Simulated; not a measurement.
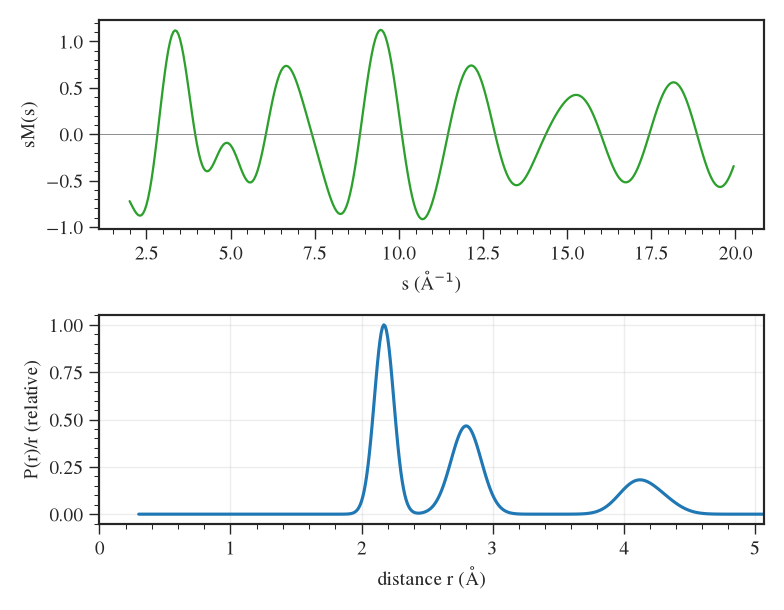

Simulated gas electron diffraction: reduced molecular intensity sM(s) from the Debye equation in the first Born approximation (top) and the radial distribution curve (bottom) of ZnS. Each pair of atoms contributes with weight ZᵢZⱼ/r; damping constant 0.0015 Å²; vibrational amplitudes assumed, not computed: 0.05 Å for bonds, 0.078 Å for bonds to H, 0.06 + 0.015 r up to 0.15 Å for other pairs. The geometry is the end point of an optimisation (DFT PBE, scalar-relativistic, plane waves, PAW); it may be a saddle point or a higher isomer.

Read the positions of the first 3 clear peaks and name the main pairs (– for bonds).

Peak 1, 2.17 Å: Zn–S 2.17 Å (×6)
Peak 2, 2.80 Å: Zn···Zn 2.80 Å (×3)
Peak 3, 4.13 Å: Zn···S 4.08 Å (×3), S···S 4.28 Å (×3), not resolved

Timing: the PBE relaxation behind this (6 atoms in its input) needed 23 s on 4 threads of AMD EPYC 9R45 (Zen 5), with a peak memory of 1.7 GiB. The host was shared, so the time is rough. The program was a development build.
